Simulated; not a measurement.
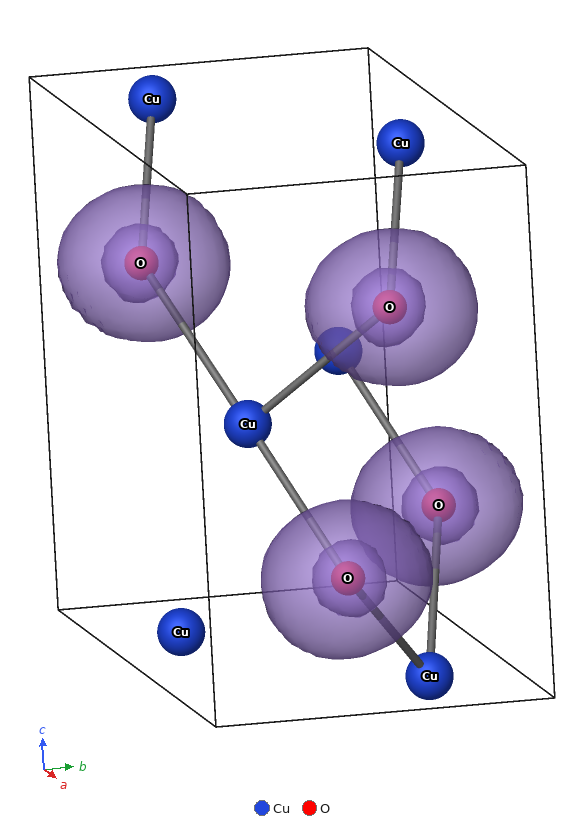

Figure. CuO. Isosurface of the ELF at 0.7 (purple), seen slightly off an axis. Only the valence region is drawn (cores and ρ < 0.01 e/Å³ removed). Sticks mark near contacts.

Space group Cc; not relaxed (largest force 0.8 eV/Å); computed pressure about 6 GPa in this cell.

Theory: Kohn-Sham DFT of a periodic cell, PBE, built-in PAW.

In a PAW calculation such maps are meaningful between the atoms, not at the nuclei.

> Describe the localisation domains.

At this value the surface marks out four regions wrapped around O (the valence shell of each), counted in one cell of 8 atoms. Regions shared between cells count once. Along the contacts the grid gives the following. Cu–O (1.91 Å): the ELF peaks at about 0.80 in the valence shell of O, 0.6 Å from its nucleus, and is about 0.20 at the midpoint: no localised pair shows between them. Cu–O (1.98 Å): the ELF peaks at about 0.85 in the valence shell of O, 0.6 Å from its nucleus, and is about 0.20 at the midpoint: no shared electron pair shows on this line.

> Does the calculation give a band gap?

It has no gap at the Fermi level in this calculation; for some compounds with open d or f shells that is a failure of the functional, or of the magnetic order tried, and not a property.

Time and hardware: the PBE band structure behind this (4 atoms in its input) took 21 s on 2 threads of Arm Neoverse V1, with a peak memory of 0.48 GiB. Command: `dft run input.yaml --threads 2 --pin off --max-ram 5632MiB --backend cpu --events-out ev --progress --plain --runs-dir out`. The host was shared, and the program was a development build.
